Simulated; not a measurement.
## Run report: ZrO₂, band-structure calculation

- system: ZrO₂ (P2₁/c, 12 atoms in the cell)
- method: DFT, LDA, plane waves, PAW, no spin polarisation

The structure derives from an entry of the Crystallography Open Database. The geometry comes from this level: r2SCAN. Figures and captions count atoms from 1; the log counts them from 0 in places.

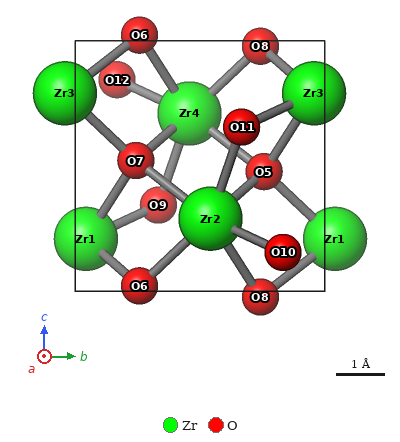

The structure (ball-and-stick view of the cell of the calculation, along the a axis; atoms are numbered from 1 in the order of the input). Near neighbours in the crystal (not all of them lie inside the picture): Zr has 7 O at 2.05 to 2.27 Å; O has 4 Zr at 2.15 to 2.27 Å; O has 3 Zr at 2.05 to 2.16 Å.

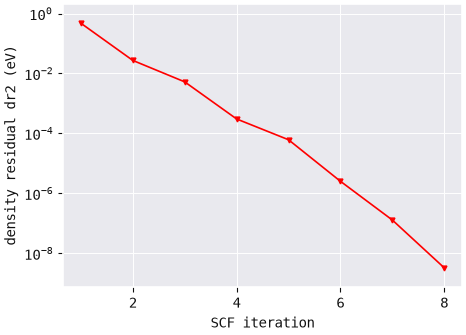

Convergence of the self-consistent field: density residual dr2 against the SCF iteration. The residual falls at every step.

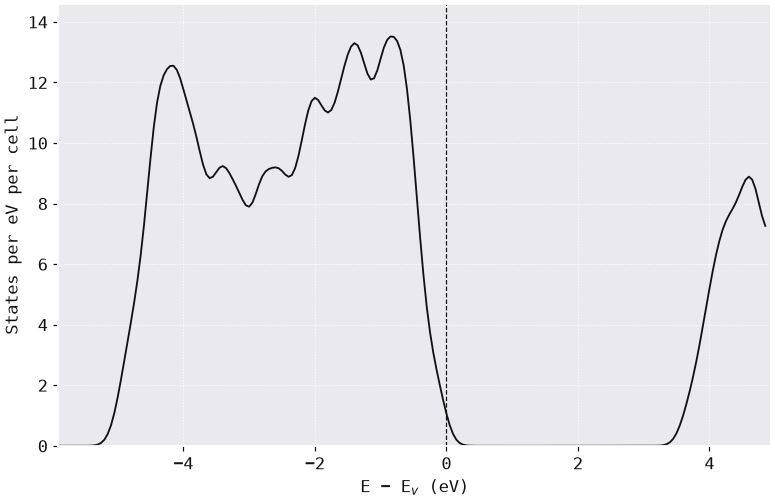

Density of states (the curve is built from the levels of the k mesh with Gaussians 0.3 eV wide, which also blur the band edges), with energies from the valence-band top. There is a gap of 3.55 eV on the k-point mesh. Small ripples come from the finite k-point mesh.

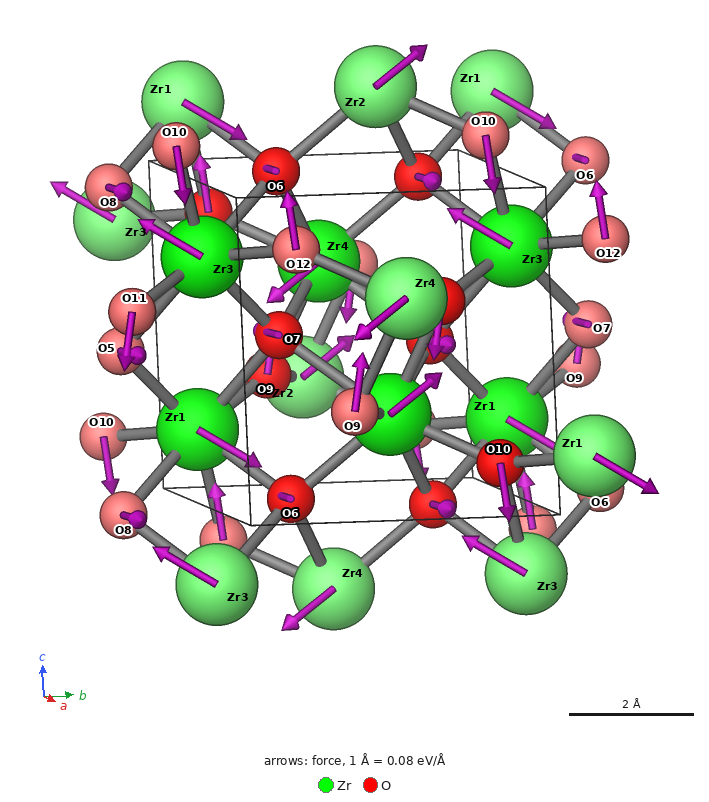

Forces on the atoms as pink arrows (ball-and-stick view of the cell of the calculation, seen slightly off an axis; neighbours outside the cell are drawn fainter; atoms are numbered from 1 in the order of the input). The largest act on all 4 Zr atoms (0.10 eV/Å); O5, O6, O7, O8 (0.10 eV/Å); O9, O10, O11, O12 (0.08 eV/Å). The geometry is not a stationary point of this energy.

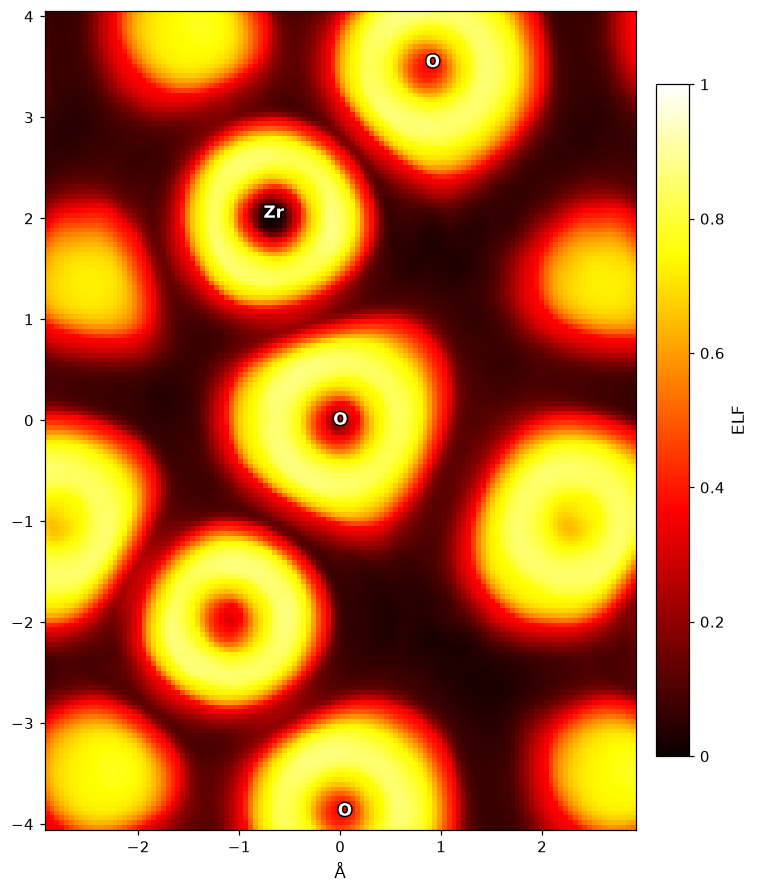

ELF on the (011) plane of the conventional cell. Atoms in the plane: Zr and O. Zr–O (2.15 Å): the ELF peaks at about 0.85 in the valence shell of O, 0.6 Å from its nucleus, and drops to about 0.20 between the two atoms. The strong features right at Zr lie inside the PAW spheres (semicore, d or f shells) and say nothing about bonding. The fields are those of the smooth PAW valence density.

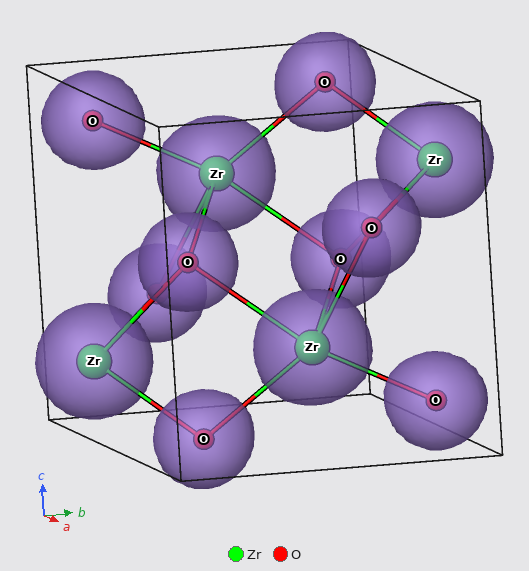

Isosurface of the valence pseudo-density at 1 e/Å³ (purple), seen slightly off an axis. Sticks mark near contacts. The outline is the cell set on symmetry axes. At this value the density breaks into separate islands; it holds about 65 % of the electrons treated as valence (semicore included). It is pinched off along the Zr–O (2.05 Å), Zr–O (2.15 Å) and Zr–O (2.26 Å) contacts. On the grid the lowest density along these lines, outside the cores, is 0.74 e/Å³ (Zr–O, 2.05 Å), 0.58 e/Å³ (Zr–O, 2.15 Å) and 0.46 e/Å³ (Zr–O, 2.26 Å).

These pictures come from the run below.

Input:
```yaml
crystal:
  lattice:
    - [5.1536226227, 0.0, -0.0108489553]
    - [0.0, 5.2261595702, 0.0]
    - [-0.8596612619, 0.0, 5.2607762324]
  atoms:
    - { symbol: Zr, position: [0.2761525594, 0.0421206322, 0.2097501884] }
    - { symbol: Zr, position: [0.7238474406, 0.5421206322, 0.2902498116] }
    - { symbol: Zr, position: [0.7238474406, 0.9578793678, 0.7902498116] }
    - { symbol: Zr, position: [0.2761525594, 0.4578793678, 0.7097501884] }
    - { symbol: O, position: [0.4496254385, 0.7572956953, 0.4778719871] }
    - { symbol: O, position: [0.5503745615, 0.2572956953, 0.0221280129] }
    - { symbol: O, position: [0.5503745615, 0.2427043047, 0.5221280129] }
    - { symbol: O, position: [0.4496254385, 0.7427043047, 0.9778719871] }
    - { symbol: O, position: [0.0689805626, 0.3330993571, 0.3444545531] }
    - { symbol: O, position: [0.9310194374, 0.8330993571, 0.1555454469] }
    - { symbol: O, position: [0.9310194374, 0.6669006429, 0.6555454469] }
    - { symbol: O, position: [0.0689805626, 0.1669006429, 0.8444545531] }
kpoints:
  mp_grid: { grid: [6, 6, 6] }
  band_path:
    path:
      - [0.0, 0.0, 0.0]
      - [0.0, 0.5, 0.0]
      - [0.0, 0.5, 0.5]
      - [0.0, 0.0, 0.5]
      - [-0.5, 0.0, 0.5]
      - [-0.5, 0.5, 0.5]
      - [-0.5, 0.5, 0.0]
      - [-0.5, 0.0, 0.0]
      - [-0.5, 0.0, 0.1666666667]
    npoints: 1
hamiltonian:
  xc: lda
scf:
  occupations: { method: fixed }
  n_extra_bands: 7
output:
  forces: true
  stress: true
  eigenvalues: true
  write_density: true
  write_potential: true
  elf: true
  volumetric_format: npy
```

Run as:
```bash
dft run input.yaml --threads 4 --pin off --max-ram 7372MiB --backend cpu --events-out ev --progress --plain --runs-dir out
```

Output:
```
scf.n_extra_bands = 7 over 48 filled bands (N_el = 96.0): the run solves 55 bands
Engine: dft, aarch64-unknown-linux-gnu
Pseudopotentials: kind: paw
Pseudopotential: Zr, paw, valence charge 12, recommended cutoff 420 eV (normal), Zr.paw
Pseudopotential: O, paw, valence charge 6, recommended cutoff 420 eV (normal), O.paw
Functional definition: SPW92
  exchange = slater_x
  correlation = pw_c
Crystal: 12 atoms, lattice volume = 141.643 Å³
Basis set: ecut = 420 eV, 2767 PW (Γ)
Bands: 55, of which v1, the nominal top of the filled ones, is band 48 counted from 1 (47 counted from 0)
Symmetry: 4 space group operations
Space group: P21/c (ITA 14), of the structure as read, at distance tolerance 5.2e-5 Å
k-points: 80 of 216
Non-local potential: Zr, projectors of the file, l = 0: 3, l = 1: 2, l = 2: 2, l = 3: 2
Non-local potential: O, projectors of the file, l = 0: 2, l = 1: 2, l = 2: 1
PAW form: soft (Blöchl's): semilocal exchange-correlation on the pseudo side does not see the compensation charge
PAW frozen core: Zr, regenerated for the run's functional, and the local potential with it (the file was generated under x = pbe(κ = 0.804, μ = 0.2195149727645171), c = pbe(β = 0.06672455060314922))
PAW frozen core: O, regenerated for the run's functional, and the local potential with it (the file was generated under x = pbe(κ = 0.804, μ = 0.2195149727645171), c = pbe(β = 0.06672455060314922))
PAW one-centre angular grid: Zr, 590 points (default); XC on 64 Gauss nodes
PAW one-centre angular grid: O, 110 points (default); XC on 64 Gauss nodes
Initial density: superposition of atomic densities (neutral atoms: chi_scale 0, normalization atom), corrected by the library's trained network
Initial wavefunctions: pseudopotential atomic-orbital guess
Functional: x = slater, c = lda
SCF iter   1: F=—  HF=-20774.557145 eV  |F-HF|=—  |Δ(HF+E_count)|=         —  Δρ=1.93e-2  dr2=4.73e-1  ethr=1.77e-3  ⟨swp⟩=3.9  Hψ=15065  notcnv=0  defer=361
preconditioner: auto → Resta (q_TF=auto, 2.557 Å⁻¹)  ε∞=4.4  [insulator: Δε(μ)=3.327 eV  Ē_g=15.822 eV  n_scr=34 (ndim 8)  ℏωp=29.3 eV  f_vac=0.029  ε∞_Penn≈4.4]
SCF iter   2: F=—  HF=-20774.452145 eV  |F-HF|=—  |Δ(HF+E_count)|=   1.05e-1  Δρ=6.42e-3  dr2=2.72e-2  ethr=4.92e-4  ⟨swp⟩=2.0  Hψ=7778  notcnv=0  defer=387
SCF iter   3: F=—  HF=-20774.445719 eV  |F-HF|=—  |Δ(HF+E_count)|=   6.43e-3  Δρ=2.64e-3  dr2=5.24e-3  ethr=2.83e-5  ⟨swp⟩=2.0  Hψ=6859  notcnv=0  defer=400
SCF iter   4: F=—  HF=-20774.444428 eV  |F-HF|=—  |Δ(HF+E_count)|=   1.29e-3  Δρ=4.69e-4  dr2=3.03e-4  ethr=5.45e-6  ⟨swp⟩=2.7  Hψ=6381  notcnv=0  defer=400
SCF iter   5: F=—  HF=-20774.444389 eV  |F-HF|=—  |Δ(HF+E_count)|=   3.91e-5  Δρ=2.14e-4  dr2=6.14e-5  ethr=3.15e-7  ⟨swp⟩=2.0  Hψ=6771  notcnv=0  defer=240
SCF iter   6: F=—  HF=-20774.444386 eV  |F-HF|=—  |Δ(HF+E_count)|=   3.25e-6  Δρ=3.87e-5  dr2=2.53e-6  ethr=6.39e-8  ⟨swp⟩=2.0  Hψ=5925  notcnv=0  defer=186
SCF iter   7: F=—  HF=-20774.444386 eV  |F-HF|=—  |Δ(HF+E_count)|=   3.69e-7  Δρ=8.00e-6  dr2=1.29e-7  ethr=2.63e-9  ⟨swp⟩=2.6  Hψ=6730  notcnv=0  defer=186
SCF iter   8: F=-20774.444386 eV  HF=-20774.444386 eV  |F-HF|=2.69e-10  |Δ(HF+E_count)|=   2.56e-8  Δρ=1.40e-6  dr2=3.28e-9  ethr=1.04e-10  ⟨swp⟩=16.8  Hψ=30591  notcnv=0
SCF 1 converged in 8 iterations: F = -20774.444386 eV  dr2 = 3.28e-9
  greatest PAW one-centre occupation: 0.997 electrons in one spin orbital (limit 2), on the Zr atom at site 3 (counted from 0), in its partial waves of l = 0
NSCF: frozen V_eff on 9 k-points
SCF converged after 8 iterations
Free energy (F): -20774.444386 eV
Harris-Foulkes:  -20774.444386 eV  (|F-HF|=2.69e-10)
Internal energy: -20774.444386 eV  (E = F + TS)
E sigma→0 (E₀):  -20774.444386 eV
Fermi energy:    10.037769 eV
--- Per-component energies (eV) ---
  E_band       = -399.043813
  E_kinetic    = 2736.823125
  E_local      = -5114.304325  (includes V_loc(G=0)·N_el)
  E_nonlocal   = 717.684446
  E_hartree    = 1699.879412
  E_xc         = -1229.069349
  E_vxc        = -1517.539300  (∫ρ·V_xc dr)
  E_paw        = -12568.609749  (= ΣΔE_a)
  E_vpaw       = -621.487426  (= ΣTr[D̂ρ^β])
  E_aug_tail   = 0.020265  (compensation charges beyond the density's cutoff)
  E_ewald      = -7019.125187
  E_core_change = 2.256976  (= ΣΔE_core)
  E_smearing   = -0.000000  (= −TS)
  E_closure    = 0.000000  (closes the sum)
  Σ components = -20774.444386   (vs F -20774.444386, Δ=0.00e0)
--- Forces (eV/Å), atoms counted from 1 ---
  atom   1  Zr     0.02932234     0.07937663    -0.04911328
  atom   2  Zr    -0.02932234     0.07937663     0.04911328
  atom   3  Zr    -0.02932234    -0.07937663     0.04911328
  atom   4  Zr     0.02932234    -0.07937663    -0.04911328
  atom   5  O      0.09503483     0.00227802     0.00359435
  atom   6  O     -0.09503483     0.00227802    -0.00359435
  atom   7  O     -0.09503483    -0.00227802    -0.00359435
  atom   8  O      0.09503483    -0.00227802     0.00359435
  atom   9  O     -0.00292359     0.01172554     0.07813676
  atom  10  O      0.00292359     0.01172554    -0.07813676
  atom  11  O      0.00292359    -0.01172554    -0.07813676
  atom  12  O     -0.00292359    -0.01172554     0.07813676
  max |Σ_I F_I| component: 1.39e-17 eV/Å
--- Stress (GPa, compression-positive) ---
       -8.172595       0.000000      -0.708736
        0.000000      -8.316170       0.000000
       -0.708736       0.000000      -8.285628
  P = ⅓ Tr σ = -8.2581 GPa (-82.581 kbar)
--- Band table (eV; the first three rows and the last of 80) ---
  k-point 0: bands = ["-37.2929", "-37.2305", "-37.2232", "-37.2218", "-15.9958", "-15.9326", "-15.9286", "-15.5936", "-15.5068", "-15.4598", "-15.3950", "-15.3608", "-15.3263", "-15.2937", "-15.2506", "-15.1709", "-7.2644", "-6.2398", "-6.0471", "-5.9779", "-5.4520", "-5.3661", "-5.1498", "-5.0366", "4.9695", "4.9838", "5.5011", "5.6127", "5.6316", "5.9767", "6.7999", "6.9702", "7.2250", "7.4036", "7.5079", "7.5389", "8.1602", "8.2285", "8.2484", "8.2630", "8.4383", "8.8974", "8.9341", "9.2072", "9.4275", "9.5271", "9.8473", "10.0378", "13.9480", "14.3228", "14.6157", "14.8916", "14.9509", "15.3657", "15.5202"]
  k-point 1: bands = ["-37.2886", "-37.2339", "-37.2232", "-37.2228", "-15.9711", "-15.9082", "-15.8878", "-15.6258", "-15.5487", "-15.4346", "-15.3901", "-15.3785", "-15.3271", "-15.2890", "-15.2567", "-15.2167", "-7.1515", "-6.2073", "-6.0448", "-5.9512", "-5.4928", "-5.4147", "-5.2122", "-5.0641", "5.0492", "5.1043", "5.5615", "5.6793", "5.8078", "6.0730", "6.7124", "6.9532", "7.1094", "7.2942", "7.5223", "7.6480", "7.8833", "8.0797", "8.2418", "8.4137", "8.4671", "8.7256", "8.8734", "9.2699", "9.3117", "9.5007", "9.7542", "9.9339", "13.9904", "14.3258", "14.4526", "14.8661", "15.1475", "15.3655", "15.6542"]
  k-point 2: bands = ["-37.2768", "-37.2448", "-37.2235", "-37.2234", "-15.8997", "-15.8445", "-15.7809", "-15.6823", "-15.6530", "-15.4464", "-15.3872", "-15.3757", "-15.3401", "-15.3091", "-15.2826", "-15.2714", "-6.8467", "-6.1234", "-6.0827", "-6.0100", "-5.5319", "-5.4401", "-5.3520", "-5.1620", "5.2423", "5.4698", "5.6588", "5.8521", "6.2477", "6.3930", "6.4901", "6.7151", "6.7367", "7.3745", "7.4486", "7.5445", "7.7280", "7.8407", "8.1093", "8.2762", "8.5581", "8.6226", "8.7723", "9.0755", "9.4351", "9.4637", "9.5284", "9.6968", "14.0787", "14.3130", "14.3909", "14.6613", "15.3805", "15.3906", "15.8378"]
  k-point 79: bands = ["-37.2505", "-37.2505", "-37.2335", "-37.2335", "-15.9609", "-15.9609", "-15.9026", "-15.9026", "-15.3918", "-15.3918", "-15.3247", "-15.3247", "-15.3074", "-15.3074", "-15.2359", "-15.2359", "-6.5426", "-6.5426", "-6.2778", "-6.2778", "-5.2754", "-5.2754", "-5.1627", "-5.1627", "5.7444", "5.7444", "6.0239", "6.0239", "6.2308", "6.2308", "6.6113", "6.6113", "7.3162", "7.3162", "7.4033", "7.4033", "7.8105", "7.8105", "7.9381", "7.9381", "8.5553", "8.5553", "8.8268", "8.8268", "9.0210", "9.0210", "9.3549", "9.3549", "14.0442", "14.0442", "14.5836", "14.5836", "14.9734", "14.9734", "15.3135"]
```

File v_z.tsv:
```
# z_ang	v_es[eV]	v_tot[eV]
# format = dft-planar-average/11
# xc	lda
# density_cutoff_ev	1680
# datasets	Zr=:simpson_from_first_knot:soft:shift=-1684182	O=:simpson_from_first_knot:soft:shift=-566719
# lattice	5.153622623	0.000000000	-0.010848955
# lattice	0.000000000	5.226159570	0.000000000
# lattice	-0.859661262	0.000000000	5.260776232
# sites	12
# site	40	1.242871966	0.220129145	1.100452839
# site	40	3.480920026	2.833208930	1.519086322
# site	40	3.051089395	5.006030425	4.149474438
# site	40	0.813041335	2.392950640	3.730840955
# site	8	1.906391796	3.957748145	2.509099626
# site	8	2.817400196	1.344668360	0.110439535
# site	8	2.387569565	1.268411425	2.740827652
# site	8	1.476561165	3.881491210	5.139487742
# site	8	0.059385552	1.740830393	1.811349959
# site	8	4.664406440	4.353910178	0.808189202
# site	8	4.234575809	3.485329177	3.438577318
# site	8	-0.370445079	0.872249392	4.441738075
0.000000	8.421133e0	-2.637550e0
0.148071	8.318930e0	-2.780680e0
0.296142	7.826292e0	-3.386056e0
0.444213	7.059938e0	-4.317266e0
0.592284	5.968397e0	-5.614311e0
0.740354	4.525334e0	-7.289499e0
0.888425	2.938442e0	-9.105668e0
1.036496	1.575288e0	-1.066421e1
1.184567	6.997894e-1	-1.167728e1
1.332638	3.101801e-1	-1.211869e1
1.480709	6.997894e-1	-1.167728e1
1.628780	1.575288e0	-1.066421e1
1.776851	2.938442e0	-9.105668e0
1.924922	4.525334e0	-7.289499e0
2.072992	5.968397e0	-5.614311e0
2.221063	7.059938e0	-4.317266e0
2.369134	7.826292e0	-3.386056e0
2.517205	8.318930e0	-2.780680e0
2.665276	8.421133e0	-2.637550e0
2.813347	8.318930e0	-2.780680e0
2.961418	7.826292e0	-3.386056e0
3.109489	7.059938e0	-4.317266e0
3.257560	5.968397e0	-5.614311e0
3.405630	4.525334e0	-7.289499e0
3.553701	2.938442e0	-9.105668e0
3.701772	1.575288e0	-1.066421e1
3.849843	6.997894e-1	-1.167728e1
3.997914	3.101801e-1	-1.211869e1
4.145985	6.997894e-1	-1.167728e1
4.294056	1.575288e0	-1.066421e1
4.442127	2.938442e0	-9.105668e0
4.590198	4.525334e0	-7.289499e0
4.738268	5.968397e0	-5.614311e0
4.886339	7.059938e0	-4.317266e0
5.034410	7.826292e0	-3.386056e0
5.182481	8.318930e0	-2.780680e0
```

Key numbers:

```csv
quantity,value
outcome,converged
space group (tolerance 0.01 Å),P2₁/c (14)
electrons treated,96
free energy,−20774.4444 eV
Fermi energy,10.038 eV
gap on the k-point mesh,3.55 eV
pressure,−8.26 GPa
largest force (length of the vector),0.098 eV/Å
hardware,"4 threads of Arm Neoverse N1, 24 GiB of memory available, shared host"
wall time,28 s (CPU time 1.8 min)
peak memory,0.75 GiB
```

The cell is under a tension of 8.3 GPa at this level, so it is not at its equilibrium volume.
